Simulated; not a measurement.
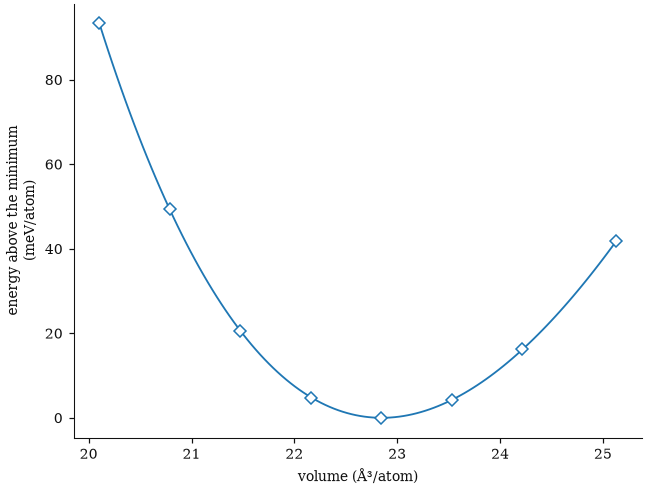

Plotted: energy above the minimum against volume.

Calculation: third-order Birch-Murnaghan fit to density functional energies at scaled volumes of the given relaxed cell, shape and atoms relaxed at each volume (as far as symmetry leaves them free); energies count from the fitted minimum; plane waves with PAW datasets, Γ-centred k mesh. Level: r2SCAN, no spin polarisation.

Q: For which of these solids was it computed?
A. Sn, I4/mmm (No. 139)
B. Ge, Fd-3m (No. 227)
C. BaTiO₃, R3m (No. 160)

A: B, Ge: energy above the minimum from 0.0 meV/atom to 93.3 meV/atom, V0 22.85 Å³/atom, B0 70.8 GPa. The others give: BaTiO₃, energy above the minimum from 0.1 meV/atom to 96.5 meV/atom, V0 13.02 Å³/atom, B0 116 GPa; Sn, energy above the minimum from −0.1 meV/atom to 80.2 meV/atom, V0 27.33 Å³/atom, B0 50.8 GPa.

For Ge, limits of the calculation: a crossing between the sampled k points may be missed; the gap is small or closes, and spin-orbit coupling could change it; narrow smearing for a metal.

Run times: 24 of the runs behind this took 6 s to 2 min of wall time each (median 25 s), on one thread of various AMD EPYC, Arm Neoverse and Intel Xeon processors. The hosts were shared, and the program was a development build.
